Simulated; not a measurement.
## Run report: MgS, band-structure calculation

MgS (2 atoms in the cell), computed with DFT, PBE, plane waves, PAW, no spin polarisation.

The structure derives from an entry of the Crystallography Open Database. The geometry comes from this level: r2SCAN (a point of a series of strains). It belongs to a series of runs on one base structure; here: uniaxial_z strain -2.8%.

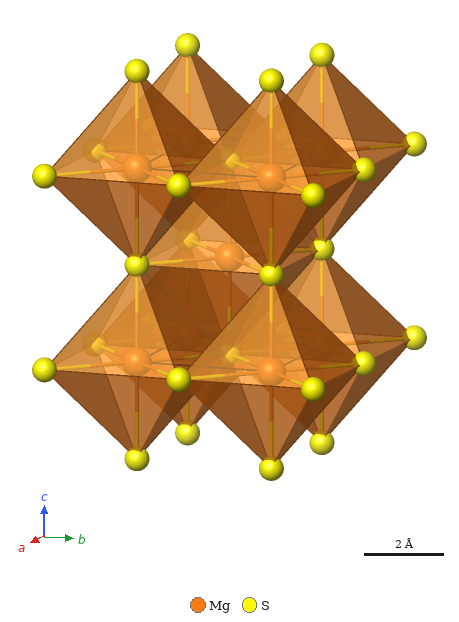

**Figure 1.** The structure as given in the input (polyhedral view of the cell 2 times as large as that of the calculation, set on its symmetry axes, seen slightly off an axis; polyhedra are completed across the faces of the cell).

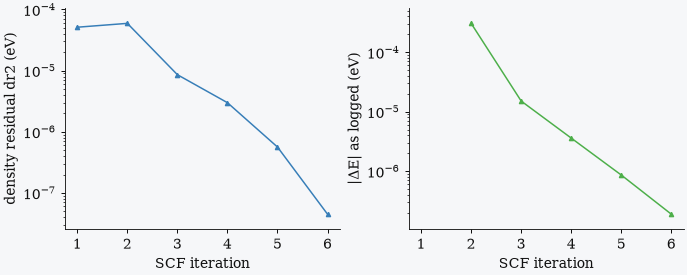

**Figure 2.** Convergence of the self-consistent field: density residual dr2 and size of the energy change against the SCF iteration. The residual falls almost steadily, with no more than small rises.

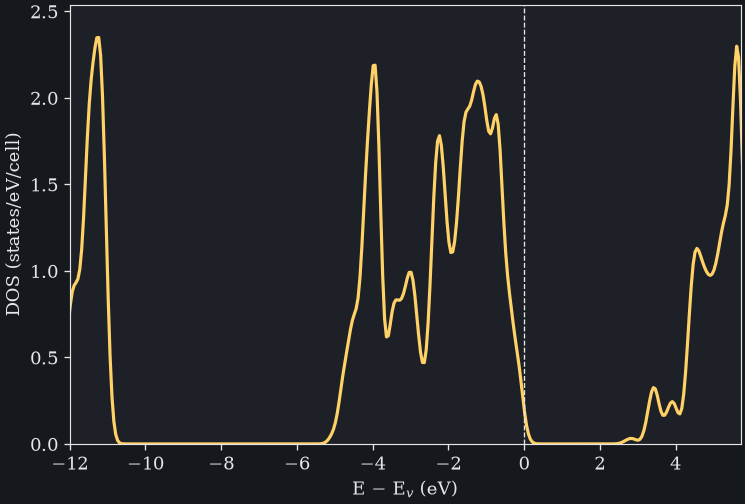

**Figure 3.** Density of states (the curve is built from the levels of the k mesh with Gaussians 0.3 eV wide, which also blur the band edges), with energies from the valence-band top. There is a gap of 2.72 eV on the k-point mesh. Small ripples come from the finite k-point mesh.

The input that produced these results follows, with the program's output.

Input
```yaml
crystal:
  lattice:
    - [0.0, 2.60151774, 2.5291955469]
    - [2.60151774, 0.0, 2.5291955469]
    - [2.60151774, 2.60151774, 0.0]
  atoms:
    - { symbol: Mg, position: [0.0, 0.0, 0.0] }
    - { symbol: S, position: [0.5, 0.5, 0.5] }
kpoints:
  mp_grid: { grid: [8, 8, 8] }
  band_path:
    path:
      - [0.0, 0.0, 0.0]
      - [0.5, 0.0, 0.5]
      - [0.625, 0.25, 0.625]
      - [0.375, 0.375, 0.75]
      - [0.5, 0.5, 0.5]
      - [0.5, 0.25, 0.75]
      - [0.5, 0.5, 0.0]
    npoints: 1
hamiltonian:
  xc: pbe
scf:
  occupations: { method: fermi_dirac, width: 0.02 }
  n_extra_bands: 4
output:
  forces: true
  stress: true
  eigenvalues: true
```

Run as:
```bash
dft run input.yaml --threads 4 --pin off --max-ram 5529MiB --backend cpu --events-out ev --progress --plain --runs-dir out
```

What the program printed
```
scf.n_extra_bands = 4 over 8 filled bands (N_el = 16.0): the run solves 12 bands
Engine: dft, x86_64-unknown-linux-gnu
Pseudopotentials: kind: paw
Pseudopotential: Mg, paw, valence charge 10, recommended cutoff 420 eV (normal), Mg.paw
Pseudopotential: S, paw, valence charge 6, recommended cutoff 420 eV (normal), S.paw
Functional definition: PBE
  parameter kappa = 0.804
  parameter beta = 0.06672455060314922
  exchange = pbe_x(kappa = kappa, mu = beta*pi^2/3)
  correlation = pbe_c(beta = beta)
Crystal: 2 atoms, lattice volume = 34.235 Å³
Basis set: ecut = 420 eV, 653 PW (Γ), exchange–correlation on 50×50×50 points (8 copies of the dense FFT grid, shifted against one another)
Bands: 12, of which v1, the nominal top of the filled ones, is band 8 counted from 1 (7 counted from 0)
Symmetry: 16 space group operations
Space group: I4/mmm (ITA 139), of the structure as read, at distance tolerance 3.2e-5 Å
k-points: 59 of 512
Non-local potential: Mg, projectors of the file, l = 0: 3, l = 1: 2, l = 2: 1
Non-local potential: S, projectors of the file, l = 0: 2, l = 1: 2, l = 2: 2
PAW form: soft (Blöchl's): semilocal exchange-correlation on the pseudo side does not see the compensation charge
PAW one-centre angular grid: Mg, 110 points (default); XC on 64 Gauss nodes
PAW one-centre angular grid: S, 110 points (default); XC on 64 Gauss nodes
Initial density: superposition of atomic densities (neutral atoms: chi_scale 0, normalization atom), corrected by the library's trained network
Initial wavefunctions: pseudopotential atomic-orbital guess
Functional: x = pbe(κ = 0.804, μ = 0.2195149727645171), c = pbe(β = 0.06672455060314922)
SCF iter   1: F=—  HF=-2828.725715 eV  |F-HF|=—  |Δ(HF+E_count)|=         —  Δρ=4.76e-4  dr2=5.13e-5  ethr=1.77e-3  ⟨swp⟩=7.3  Hψ=4463  notcnv=0
preconditioner: auto → none  [insulator: Δε(μ)=2.709 eV  Ē_g=11.916 eV  σ=0.020 eV  W_gap=1.00  n_scr=8 (ndim 8)  ℏωp=18.0 eV  f_vac=0.000  D(μ)=0.00/eV (n_scr^D=0)  ε∞_Penn≈3.3]
SCF iter   2: F=—  HF=-2828.725409 eV  |F-HF|=—  |Δ(HF+E_count)|=   3.06e-4  Δρ=3.62e-4  dr2=5.93e-5  ethr=3.20e-7  ⟨swp⟩=3.1  Hψ=1860  notcnv=0
SCF iter   3: F=—  HF=-2828.725424 eV  |F-HF|=—  |Δ(HF+E_count)|=   1.51e-5  Δρ=1.59e-4  dr2=8.58e-6  ethr=3.20e-7  ⟨swp⟩=2.0  Hψ=941  notcnv=0
SCF iter   4: F=—  HF=-2828.725428 eV  |F-HF|=—  |Δ(HF+E_count)|=   3.60e-6  Δρ=7.93e-5  dr2=2.99e-6  ethr=5.36e-8  ⟨swp⟩=1.9  Hψ=928  notcnv=0
SCF iter   5: F=—  HF=-2828.725427 eV  |F-HF|=—  |Δ(HF+E_count)|=   8.61e-7  Δρ=3.28e-5  dr2=5.63e-7  ethr=1.87e-8  ⟨swp⟩=2.0  Hψ=889  notcnv=0
SCF iter   6: F=-2828.725427 eV  HF=-2828.725427 eV  |F-HF|=3.29e-8  |Δ(HF+E_count)|=   1.89e-7  Δρ=9.18e-6  dr2=4.49e-8  ethr=6.25e-10  ⟨swp⟩=3.3  Hψ=2494  notcnv=0
SCF 1 converged in 6 iterations: F = -2828.725427 eV  dr2 = 4.49e-8
  greatest PAW one-centre occupation: 1.000 electrons in one spin orbital (limit 2), on the Mg atom at site 0 (counted from 0), in its partial waves of l = 0
NSCF: frozen V_eff on 7 k-points
SCF converged after 6 iterations
Free energy (F): -2828.725427 eV
Harris-Foulkes:  -2828.725427 eV  (|F-HF|=3.29e-8)
Internal energy: -2828.725427 eV  (E = F + TS)
E sigma→0 (E₀):  -2828.725427 eV
Fermi energy:    8.127720 eV
--- Per-component energies (eV) ---
  E_band       = -326.668922
  E_kinetic    = 186.062918
  E_local      = -1652.267104  (includes V_loc(G=0)·N_el)
  E_nonlocal   = 123.457780
  E_hartree    = 588.486306
  E_xc         = -128.087970
  E_vxc        = -127.495080  (∫ρ·V_xc dr)
  E_paw        = -892.985070  (= ΣΔE_a)
  E_vpaw       = -33.399737  (= ΣTr[D̂ρ^β])
  E_aug_tail   = -0.000001  (compensation charges beyond the density's cutoff)
  E_ewald      = -1053.392285
  E_smearing   = -0.000000  (= −TS)
  E_closure    = 0.000000  (closes the sum)
  Σ components = -2828.725427   (vs F -2828.725427, Δ=0.00e0)
--- Forces (eV/Å), atoms counted from 1 ---
  atom   1  Mg    -0.00000000    -0.00000000     0.00000000
  atom   2  S      0.00000000     0.00000000    -0.00000000
  max |Σ_I F_I| component: 2.96e-30 eV/Å
--- Stress (GPa, compression-positive) ---
        2.457133       0.000000       0.000000
        0.000000       2.457133       0.000000
        0.000000       0.000000       6.078765
  P = ⅓ Tr σ = 3.6643 GPa (36.643 kbar)
--- Band table (eV; the first three rows and the last of 59) ---
  k-point 0: bands = ["-67.9358", "-34.6900", "-34.6900", "-34.6823", "-6.1109", "6.6336", "6.7624", "6.7624", "10.6692", "14.5246", "14.5246", "14.8196"]
  k-point 1: bands = ["-67.9357", "-34.6907", "-34.6901", "-34.6828", "-5.9518", "5.6511", "6.5890", "6.6396", "11.4541", "14.3304", "14.7676", "14.9976"]
  k-point 2: bands = ["-67.9356", "-34.6928", "-34.6906", "-34.6837", "-5.5202", "3.8449", "6.3745", "6.3842", "11.7833", "14.3757", "14.7119", "15.1784"]
  k-point 58: bands = ["-67.9352", "-34.6931", "-34.6931", "-34.6893", "-4.2680", "2.4148", "4.8924", "4.8924", "9.4790", "10.9528", "19.2016", "19.5068"]
```

File bands.tsv
```
# k_distance	band_0	band_1	band_2	band_3	band_4	band_5	band_6	band_7	band_8	band_9	band_10	band_11
# fermi_ev = 8.127720
# lock_threshold_ev = 1e-6
# [0, 0, 0] at k_distance = 0.000000
# [0.5, 0, 0.5] at k_distance = 1.207600
# [0.625, 0.25, 0.625] at k_distance = 1.640698
# [0.375, 0.375, 0.75] at k_distance = 2.383765
# [0.5, 0.5, 0.5] at k_distance = 3.137430
# [0.5, 0.25, 0.75] at k_distance = 4.003626
# [0.5, 0.5, 0] at k_distance = 5.838228
# levels_relative_to = fermi_ev
# free_energy_ev = -2828.725427
# largest_residual_norms_ev = 2.987e-4 4.150e-4 4.750e-4 3.900e-4 1.902e-3 1.660e-3 1.486e-3 2.183e-3 7.519e-4 9.951e-4 1.104e-3 8.371e-4
0.000000	-76.063490	-42.817679	-42.817679	-42.810054	-14.238616	-1.494090	-1.365327	-1.365327	2.541479	6.396923	6.396923	6.691882
1.207600	-76.063008	-42.824351	-42.820057	-42.813059	-12.504440	-5.751345	-3.226300	-2.981832	1.500860	2.929688	10.782899	11.283414
1.640698	-76.063009	-42.823224	-42.820860	-42.813370	-12.484182	-5.232313	-4.708009	-2.778120	2.609073	5.382486	8.360338	8.744546
2.383765	-76.062974	-42.822079	-42.820161	-42.815890	-12.428193	-5.216794	-4.671020	-2.902535	2.436995	5.186443	8.377045	8.887791
3.137430	-76.063110	-42.823775	-42.818879	-42.812375	-12.851139	-6.384511	-2.072313	-1.991473	3.168888	5.365474	5.693825	9.041376
4.003626	-76.062977	-42.822570	-42.820506	-42.815046	-12.403997	-4.785191	-4.754967	-3.771412	3.874472	6.427425	6.553328	6.680029
5.838228	-76.062948	-42.820795	-42.820795	-42.817036	-12.395684	-5.712927	-3.235295	-3.235295	1.351242	2.825099	11.073908	11.379090
```

Results in brief

```tsv
quantity	value
outcome	converged
space group (tolerance 0.01 Å)	I4/mmm (139)
electrons treated	16
free energy	−2828.7254 eV
Fermi energy	8.128 eV
gap on the k-point mesh	2.72 eV
pressure	3.66 GPa
largest force (length of the vector)	under 0.001 eV/Å
hardware	4 threads of AMD EPYC (Zen 5), 16 GiB of memory available, shared host
peak memory	0.36 GiB
```

Run time: the PBE single point behind this (2 atoms in its input) needed 0.27 s (wall time) on 4 threads of AMD EPYC 9R45 (Zen 5). The machine was shared, so the time is rough. The program was a development build.
